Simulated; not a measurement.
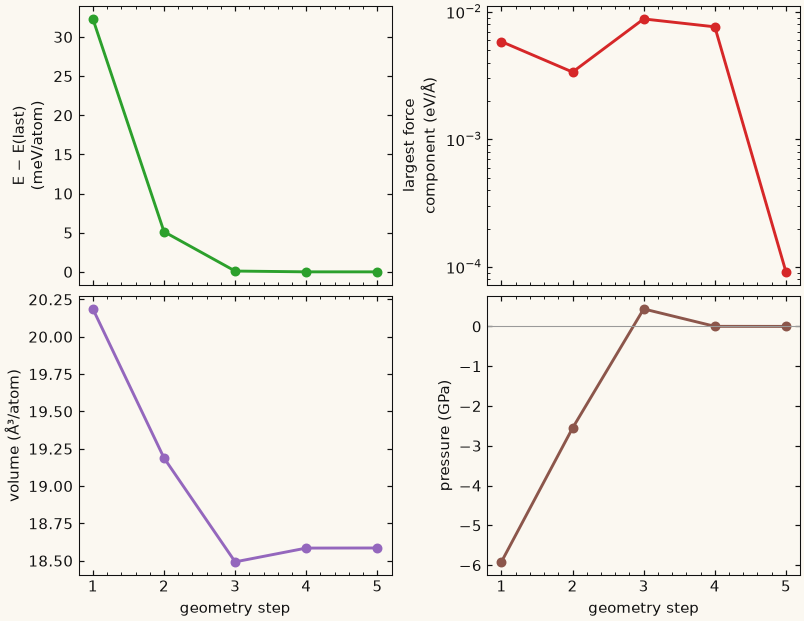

History of a geometry optimisation. ZnS (P6_3mc, 4 atoms in the cell); the program, DFT, LDA, plane waves, PAW; cutoff 420 eV, 12×12×4 k-mesh, Fermi–Dirac smearing of 0.02 eV. Atoms and cell relax. A closing SCF on a freshly chosen basis isn't drawn.

The optimisation met its thresholds at geometry 5, counting the start as the first. The energy fell by about 32 meV/atom from the first step to the last. The largest force component goes from about 6 × 10⁻³ eV/Å at the start to 9 × 10⁻⁵ eV/Å at the end, with a peak of 0.0088 eV/Å at step 3. The volume shrinks from 20.2 to 18.6 Å³ per atom (−8 %), as the pressure goes from −5.9 GPa to about 0 GPa.

Timing: the LDA relaxation behind this (4 atoms in its input) took 13 s (wall time) on 2 threads (processor not recorded). The program was a development build.
